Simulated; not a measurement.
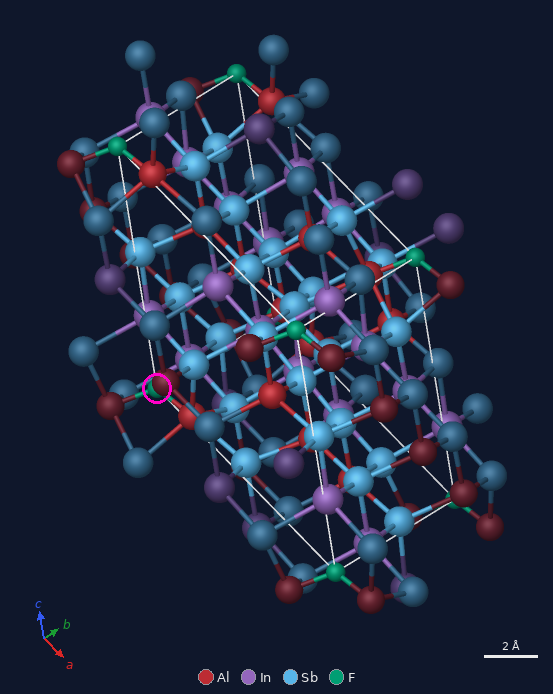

Ball-and-stick representation of a periodic structure, projected slightly off an axis. The wireframe shows the simulation cell. The bonded neighbours beyond the faces are included, in fainter colours.

Cell constants: a = 11.124 Å, b = 11.124 Å, c = 11.124 Å, α = 109.37°, β = 109.52°, γ = 109.52°.

Bonds shown: Al–F up to 2.31 Å, Al–Sb up to 3.38 Å, In–Sb up to 3.58 Å (cut-off distances).

The composition is Al₈In₈Sb₁₆F.

**What is the coordination of In?**

Each In has four Sb in a distorted tetrahedral arrangement at about 2.8 to 2.9 Å.

**What extended units do the bonds make?**

The bonds build a three-dimensional framework.

It goes back to a structure listed in the Materials Project, repeated into a supercell with a point defect put in. The atoms were relaxed in a fixed cell with DFT PBE, scalar-relativistic, plane waves, PAW.

Time and hardware: the PBE relaxation behind this (33 atoms in its input) needed 12 min on 4 threads of Intel Xeon 6975P-C (Granite Rapids), with a peak memory of 4.8 GiB. The host was shared with other jobs. The program was a development build.
